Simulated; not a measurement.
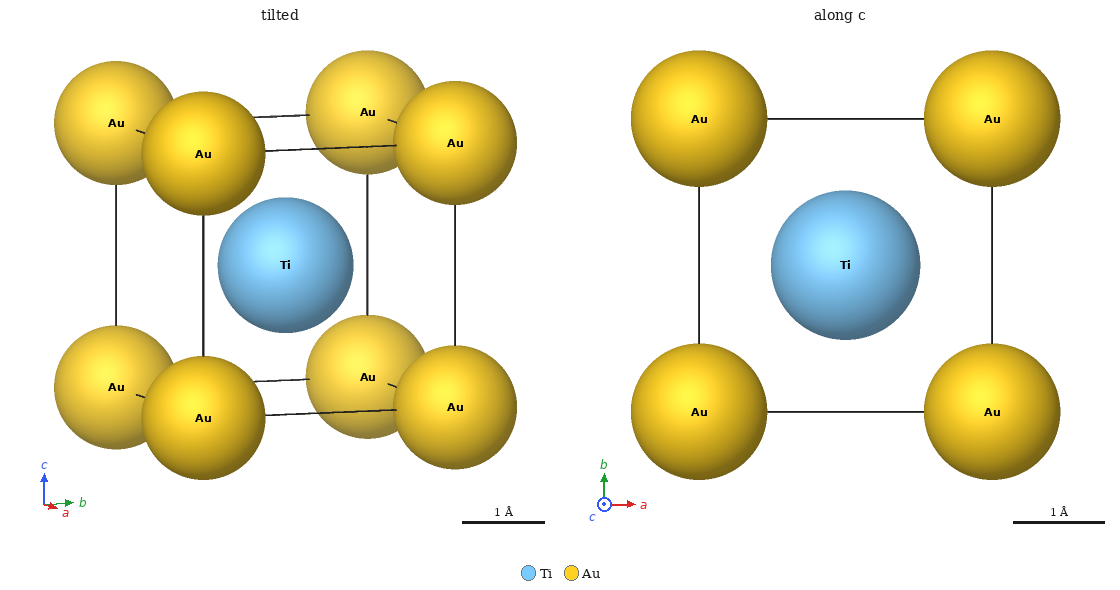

Drawn in the spheres-only manner and seen slightly off an axis and along the c axis. Thin lines show the conventional unit cell, with boundary atoms drawn in all their periodic places.

> Determine the stoichiometry.

TiAu. The cell holds 1 Ti, 1 Au, counting shared atoms by their share.

> What kind of lattice is this?

Primitive cubic.

> Which of the 230 space groups is it?

Pm-3m (No. 221), with Ti on 1b and Au on 1a.

> Name the structure type.

Caesium chloride (CsCl, B2) type.

The starting point was a structure as deposited in the Crystallography Open Database. Earlier steps of the study may have refined or changed the cell and positions. It was run through an electronic-structure code as a DFT input.

Time and hardware: the run behind this (2 atoms in its input) took 8 s (wall time) on one thread (processor not recorded). The program was a development build.
